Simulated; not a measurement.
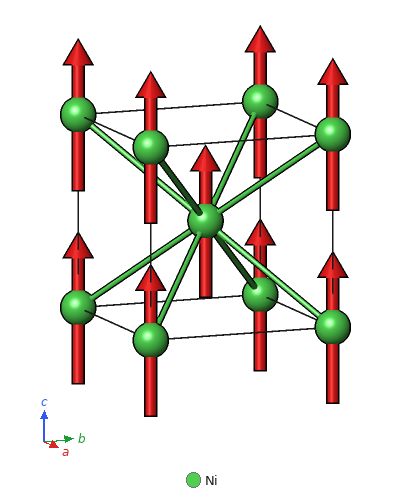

The crystal in a ball-and-stick representation, seen slightly off an axis. The edges of the simulation cell are marked. Arrows are the site magnetic moments above 0.25 μB; longer means larger, and red and blue are up and down (without spin-orbit coupling the axis itself is arbitrary).

This is the state reached for Ni. Run with an electronic-structure code, DFT PBEsol, scalar-relativistic, plane waves, PAW and these settings: plane waves up to 420 eV, Brillouin-zone sampling on a 12×12×12 mesh, Gaussian smearing of 0.15 eV, collinear spins.

Q: Which kind of magnetic order is this?

A: Ferromagnetic (within this cell). Site moments: 2 Ni +0.5 μB. The net spin moment of the whole cell is 1.0 μB.

The model was built from a structure listed in the Materials Project. Earlier steps of the study may have refined or changed the cell and positions. It went into a calculation with the program.

Cost: a run of the PBEsol single point behind this (2 atoms in its input) took 6.4 s of wall time on one thread of Intel Xeon Platinum 8488C (Sapphire Rapids), with a peak memory of 0.42 GiB. The host was shared with other jobs. The program was a development build.
